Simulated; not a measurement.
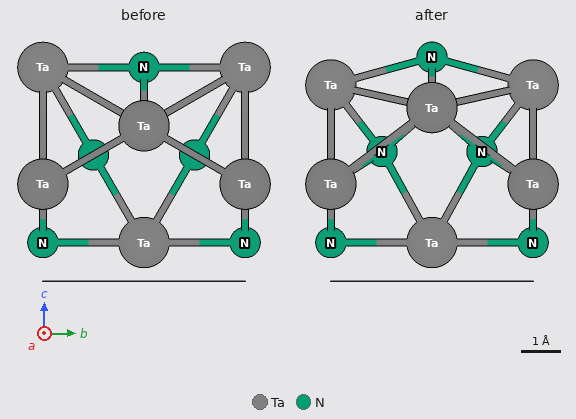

The structure of a slab of composition TaN (cut from the P6/mmm phase) before (left) and after (right) a constrained relaxation, at one scale.

A ball-and-stick model of the cell of the calculation, outlined in the plane, without the vacuum (origin shifted), seen along the a axis.

Case: clean slab, lower half held. The slab is the (1 0 0) face of TaN. 6 atoms are held fixed.

The calculation used DFT PBE+D3(BJ), scalar-relativistic, plane waves, PAW. (plane-wave cutoff 420 eV; k-point mesh 5 × 6 × 1; occupations gaussian; smearing width 0.1 eV; no spin polarisation; dipole correction; atoms relaxed in a fixed cell; force threshold 0.03 eV/Å; at most 70 steps)

Describe what moved and what it gained.

The energy falls by 1.868 eV per cell of the calculation in 7 geometry steps. Largest force component left free by the constraints: 2.3 eV/Å at the start, 0.022 eV/Å at the end. The largest moves, 0.47 Å, are those of Ta atoms. By element the largest moves are Ta 0.47 Å, N 0.26 Å. The cell doesn't change. Some distances before and after: N–Ta 2.608 → 2.164 Å, Ta–Ta 3.344 → 3.772 Å, Ta–Ta 3.344 → 2.942 Å, Ta–Ta 3.344 → 3.043 Å. Among the angles between lasting bonds that change: Ta–N–Ta 180.0° → 149.3°, Ta–N–Ta 90.0° → 79.8°, Ta–N–Ta 90.0° → 99.5°. Cost: 9.7 min on 2 threads of Intel(R) Xeon(R) Processor @ 2.50GHz (Skylake/Cascade Lake), with other jobs on the host, peak memory 1.3 GiB.
